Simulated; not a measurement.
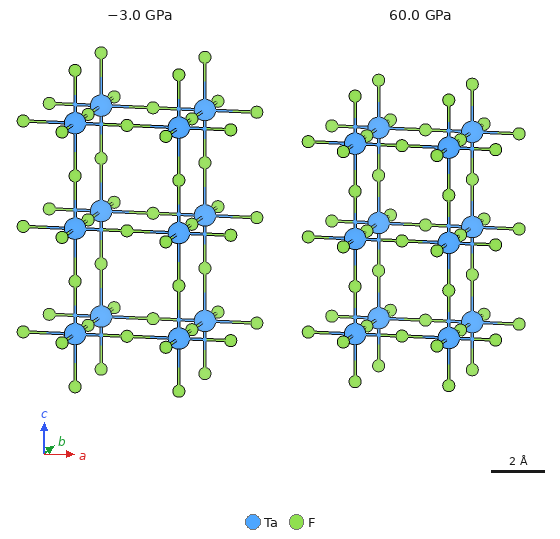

A crystal of TaF3 (set up in Pm-3m), relaxed (cell and atoms) at several target pressures. The picture shows the first and the last member. Style: ball-and-stick. Shown: the cell of the calculation, repeated 1 × 1 × 2 with one cell outlined, slightly off an axis.

Computed with an electronic-structure code: DFT PBEsol, scalar-relativistic, plane waves, PAW. Set-up: plane-wave cutoff 420 eV; k-point mesh 10 × 10 × 10 at −3.0 to 15.0, 12 × 12 × 12 at 30.0 and 60.0 GPa; occupations gaussian; smearing width 0.1 eV; no spin polarisation; cell and atoms relaxed; force threshold 0.008 eV/Å.

| pressure (GPa) | volume (Å³/atom) | a (Å) |
| --- | --- | --- |
| −3.0 | 17.414 | 4.115 |
| 0.0 | 16.923 | 4.076 |
| 3.0 | 16.514 | 4.042 |
| 8.0 | 15.937 | 3.995 |
| 15.0 | ? | ? |
| 30.0 | 14.200 | 3.844 |
| 60.0 | 12.812 | 3.714 |

Question: One row is withheld. What does the calculation give there?

Answer: Murnaghan's form V = V₀(1 + B′P/B₀)^(−1/B′), with V₀ = 16.923 Å³ from the row at zero pressure, fits the other rows with B₀ = 117 GPa and B′ = 4.06 (largest miss 0.027 Å³). At 15.0 GPa it gives 16.923 × (1 + 4.06 × 15.0/117)^(−1/4.06) = 15.263 Å³ per atom. The calculation gives 15.275 Å³/atom (a = 3.939 Å). The estimate is 0.012 Å³/atom too low. From the first member to the last: F–Ta 2.057 → 1.857 Å.

The whole series:

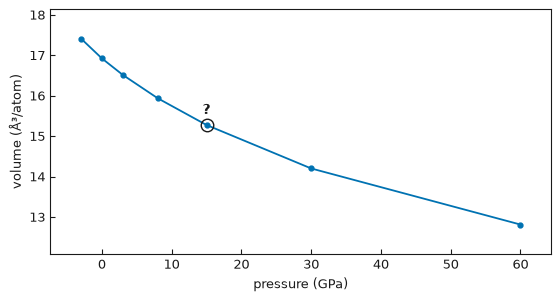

Each member starts from this one structure; whether another phase lies lower wasn't checked.

Run times: 7 of the runs behind this (inputs of 4 atoms) needed 11 to 34 s of wall time each (median 14 s), on one thread of Arm Neoverse V1. Of these: PBEsol cell relaxation, 18 s. Launch command of the longest: `dft run input.yaml --threads 1 --pin off --max-ram 2560MiB --backend cpu --events-out ev --progress --plain --runs-dir out`. The hosts were shared, and the program was a development build.
